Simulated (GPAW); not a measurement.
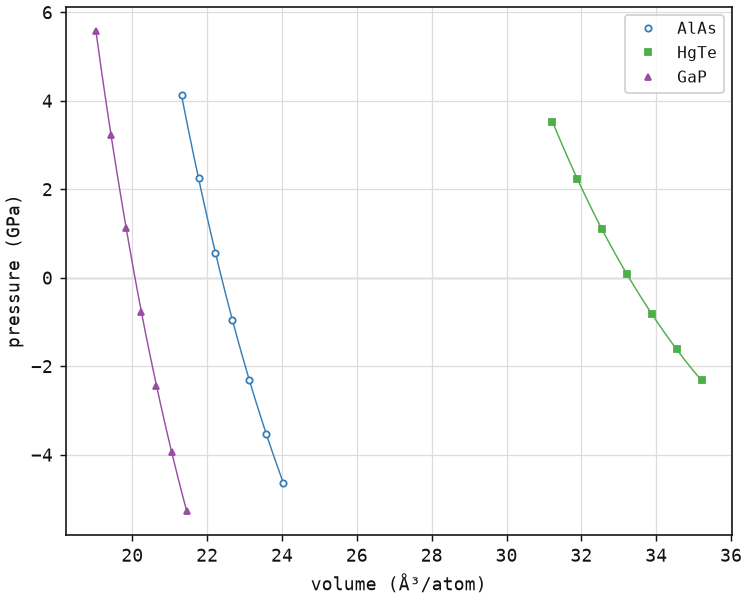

How it was computed, with GPAW 26.7.0: PAW DFT in plane waves, on a grid or in atomic orbitals, no spin polarisation; energies at scaled volumes of the given cell, shape and fractions fixed, counted from the fit's minimum, third-order Birch-Murnaghan fit. Level: LDA.

- occupations: Fermi–Dirac
- smearing width: 0.05 eV
- potentials: PAW data sets made by gpaw setup for the functional
- wave cutoff: 600 eV

Figure. Pressure against volume, with one curve for each compound, for AlAs, GaP and HgTe (all in space group F-43m (No. 216)).

Settings that differ: AlAs: k mesh 8×8×8; HgTe: k mesh 6×6×6; GaP: k mesh 8×8×8.

The fitted equilibrium volumes, smallest first, are GaP 20.074, AlAs 22.384, HgTe 33.293 Å³/atom. The fitted bulk moduli, smallest first, are HgTe 47.2, AlAs 75.9, GaP 92.3 GPa. For AlAs, the pressure falls from 4.12 GPa at volume 21.31 Å³/atom to −4.64 GPa at 24.04 Å³/atom, and changes sign near 22.39 Å³/atom. For HgTe, the pressure falls from 3.53 GPa at volume 31.22 Å³/atom to −2.32 GPa at 35.21 Å³/atom, and changes sign near 33.27 Å³/atom. For GaP, the pressure falls from 5.58 GPa at volume 19.03 Å³/atom to −5.28 GPa at 21.45 Å³/atom, and changes sign near 20.08 Å³/atom.

Keep in mind: spin-orbit coupling left out, heavy elements (HgTe).

Timing: 3 timed runs behind this (LDA equation of state; inputs of 2 atoms) took 35 to 50 s of wall time each, on one thread of various AMD EPYC and Intel Xeon processors. The hosts were shared with other jobs, which can slow a run.
